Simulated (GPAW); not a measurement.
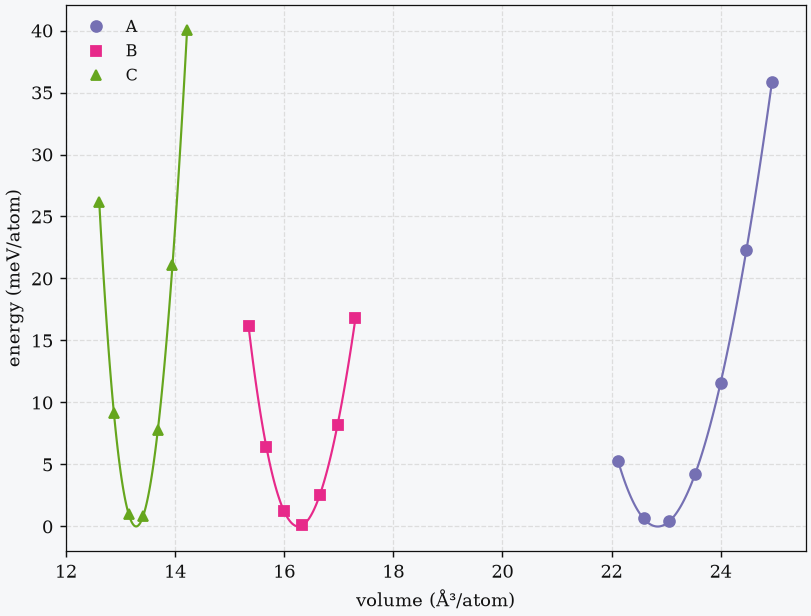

The plot gives the computed energy against volume, with one curve for each compound, for BaC₂, BaO₂ and Si₂Mo (all in space group I4/mmm (No. 139)). The labels are replaced by letters.

How it was computed, with GPAW 26.7.0: PAW DFT in plane waves, on a grid or in atomic orbitals, no spin polarisation; energies at scaled volumes of the given cell, shape and fractions fixed, counted from the fit's minimum, third-order Birch-Murnaghan fit. Level: PBEsol.

- occupations: Fermi–Dirac
- smearing width: 0.05 eV
- potentials: PAW data sets made by gpaw setup for the functional

Q: Which letter stands for which compound?

A: A: BaC2; B: BaO2; C: Si2Mo.

Limits of the calculation: shape and atomic fractions are frozen while scaling, which makes layered, chain and framework solids too stiff.

Run times: 3 timed runs behind this (PBEsol equation of state; inputs of 3 atoms) took 2.6 to 4.2 min of wall time each, on 4 MPI ranks of Arm Neoverse V1 or Arm Neoverse V2. The hosts were shared, so the times are rough.
